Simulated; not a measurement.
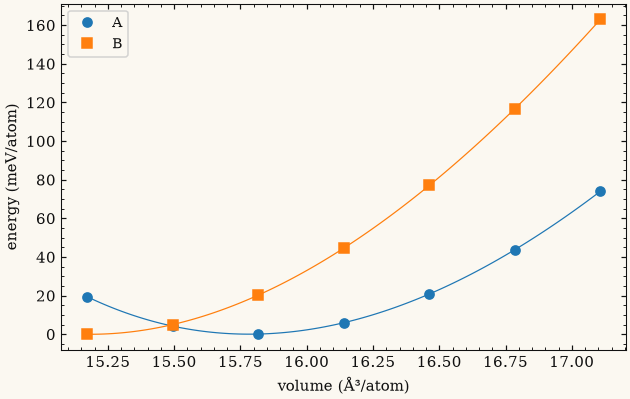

The figure compares two calculations of the energy against volume, each curve from its own zero. The first is for NbRu, space group Pm-3m (No. 221).

The cell holds 2 atoms.

Method: plane-wave DFT, no spin polarisation; energies at scaled volumes of the given cell, shape and fractions fixed, counted from the fit's minimum, third-order Birch-Murnaghan fit. Level: LDA.

| setting | value |
| --- | --- |
| k mesh | 8×8×8 |
| occupations | Fermi–Dirac |
| smearing width | 0.05 eV |
| potentials | built-in PAW |
| wave cutoff | 420 eV |
| density cutoff | 1680 eV |

In the second, the level changes from LDA to r2SCAN. The second calculation uses wave cutoff 500.0 eV.

Which of A and B is the second calculation, and what did the change do?

A. The equilibrium volume rises from 15.19 to 15.78 Å³/atom (+3.9 %) and the bulk modulus falls from 265 to 245 GPa (−7.5 %).

For LDA, limits of the calculation: the fit and the printed pressures may not fully agree, or the minimum may lie near the end of the range.

V0 and the bulk modulus come from third-order Birch–Murnaghan fits.

Time and hardware: 16 timed runs behind this (inputs of 2 atoms) needed 1.6 to 22 s of wall time each (median 2.8 s), on 2 threads of Arm Neoverse N1 or Intel Xeon at 2.5 GHz (Skylake/Cascade Lake). The hosts were shared, and the program was a development build.
